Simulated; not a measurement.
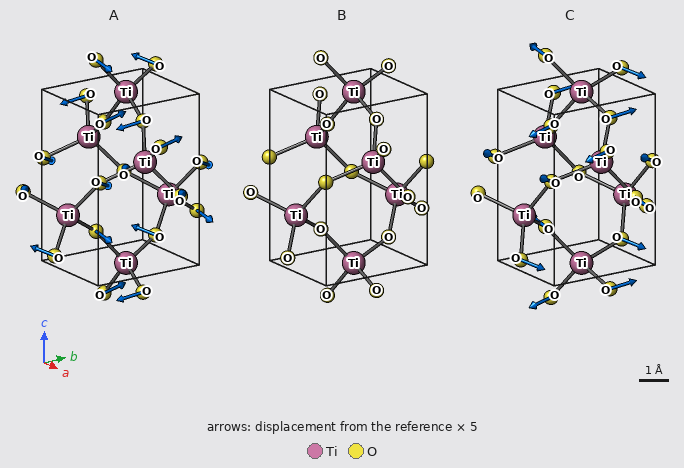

Energy scan for solid TiO$_{2}$ (P3_121), in which a normal mode at the zone centre is frozen in with the cell fixed, the amplitude being the largest displacement of an atom. A ball-and-stick model of the cell of the calculation, seen slightly off an axis. Blue arrows: displacements from the reference.

All numbers below come from DFT r2SCAN, scalar-relativistic, plane waves, PAW. Set-up: plane-wave cutoff 500 eV; k-point mesh 6 × 6 × 4; occupations gaussian; smearing width 0.05 eV; no spin polarisation. Energies (free energies at the smearing named) are counted from the relaxed crystal.

Order these geometries by energy, lowest first.

Answer. Lowest first: B (the amplitude 0.00 Å, 0 meV/cell), A (the amplitude −0.20 Å, 890 meV/cell), C (the amplitude 0.20 Å, 1054 meV/cell). Over the whole scan: the harmonic wavenumber of the mode is 373 cm⁻¹, a stable vibration. Of the computed points the lowest is at the amplitude 0.00 Å, 0 meV/cell. The end points stand at 890 meV/cell (−0.20 Å) and 1054 meV/cell (0.20 Å). The well is lopsided: at ±0.200 Å the energy is 1.2 times higher on the positive side. At the highest point the shortest interatomic distance is 1.87 Å, against 1.81 Å in the reference. The distortion keeps the space group P3_121.

Wall time of the runs, where recorded: r2SCAN single point (10 runs, 9 atoms), 4.6 to 6.4 s each; r2SCAN phonon run, 2.9 min. They ran on 2 threads of AMD EPYC 9R45 (Zen 5). Launch command: `dft run input.yaml --threads 2 --pin off --max-ram 5120MiB --backend cpu --events-out ev --progress --plain --runs-dir out`. Each time covers all that its run computed. The hosts were shared with other jobs. The program was a development build.
